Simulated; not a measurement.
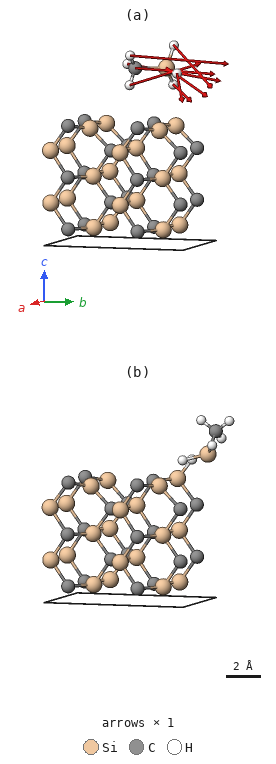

The structure of a slab of composition Si$_{7}$H$_{2}$C$_{7}$ (cut from the F-43m phase) before (top) and after (bottom) a constrained relaxation, at one scale. The red arrows give the displacements, at their true length.

A ball-and-stick model of the cell of the calculation, outlined in the plane, without the vacuum (origin shifted), seen from a free direction.

Case: 1 MeSiH3 a cell, flat, over a bridge Si-C site. The slab is the (1 1 0) face of SiC with MeSiH3 on it. 16 atoms are held fixed.

These are results of DFT PBE+D3(BJ), scalar-relativistic, plane waves, PAW, not measurements. (plane-wave cutoff 420 eV; k-point mesh 3 × 2 × 1; occupations gaussian; smearing width 0.05 eV; no spin polarisation; dipole correction; atoms relaxed in a fixed cell; force threshold 0.04 eV/Å; at most 100 steps)

Q: What changed between the two?

A: The run was cut off at its time limit before the relaxation converged, so the last structure is only a point on the way. An H atom moves most: 5.96 Å within the plane. By element the largest moves are H 5.96 Å, C 4.91 Å, Si 3.87 Å. The cell stays as it was. Among the contacts that change: Si–Si 6.616 → 2.979 Å, C–Si 5.296 → 1.896 Å, H–Si 1.470 → 2.507 Å, H–Si 2.529 → 1.497 Å. New near contacts form, among them: C–Si (5.30 → 1.90 Å), H–Si (2.53 → 1.50 Å). Near contacts open, among them: H–Si (1.47 → 2.51 Å). Bond angles that change, for instance: Si–C–Si 99.5° → 109.5°, Si–C–Si 98.4° → 106.6°, H–Si–H 109.5° → 101.3°. The energy falls by 2.377 eV per cell of the calculation in 56 geometry steps. The largest force component left free by the constraints goes from 0.42 to 0.11 eV/Å. The run took 34 min on 4 threads of Intel(R) Xeon(R) Platinum 8259CL CPU @ 2.50GHz (Skylake/Cascade Lake), on a shared host, peak memory 3.2 GiB.

Limits of the set-up: the periodic images lie only 6.1 Å apart, so the values are limited by the cell's size.
